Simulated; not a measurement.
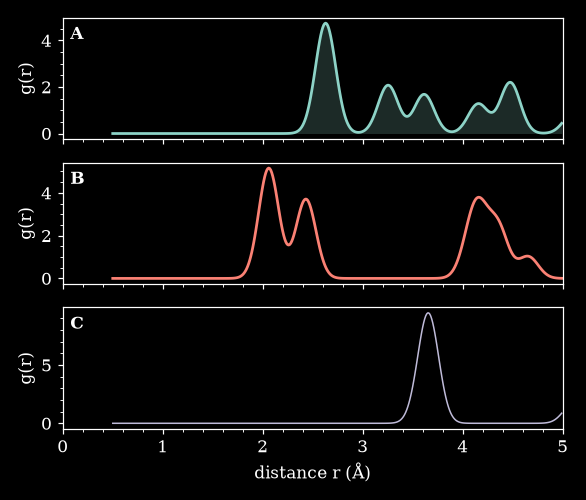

Calculated partial radial distribution functions of HfO2, each distance broadened by a Gaussian of σ = 0.10 Å. Structure used: coordinates from a relaxation at a target pressure of -2 GPa with the program, DFT PBE, scalar-relativistic, plane waves, PAW.

```
CELL_PARAMETERS angstrom
3.61516 0.00000 0.00000
0.00000 3.61516 0.00000
0.00000 0.00000 5.29984
ATOMIC_POSITIONS crystal
Hf 0.50000 0.50000 0.50000
Hf 0.00000 0.00000 0.00000
O 0.00000 0.50000 0.69043
O 0.50000 0.00000 0.80957
O 0.50000 0.00000 0.30957
O 0.00000 0.50000 0.19043
```

The panels are unlabelled. Name the pair for each.

panel A is O–O (first distance 2.63–2.65 Å); panel B is Hf–O (first distance 2.07 Å); panel C is Hf–Hf (first distance 3.62 Å).

Give the first two coordination shells of each pair (distances closer than 0.12 Å counted as one shell; neighbours averaged over all atoms of the first element).

| pair | first shell (Å) | neighbours in it | second shell (Å) | neighbours in the second |
| --- | --- | --- | --- | --- |
| O–O | 2.63–2.65 | 6 O per O | 3.26 | 4 |
| Hf–O | 2.07 | 4 O per Hf | 2.44 | 4 |
| Hf–Hf | 3.62–3.68 | 12 Hf per Hf | beyond the range | – |

The run behind this (6 atoms in its input) took 18 s of wall time on one thread of Intel Xeon 6975P-C (Granite Rapids), with a peak memory of 0.45 GiB. Command: `dft run input.yaml --threads 1 --pin off --max-ram 2560MiB --backend cpu --events-out ev --progress --plain --runs-dir out`. The host was shared, so the time is rough. The program was a development build.
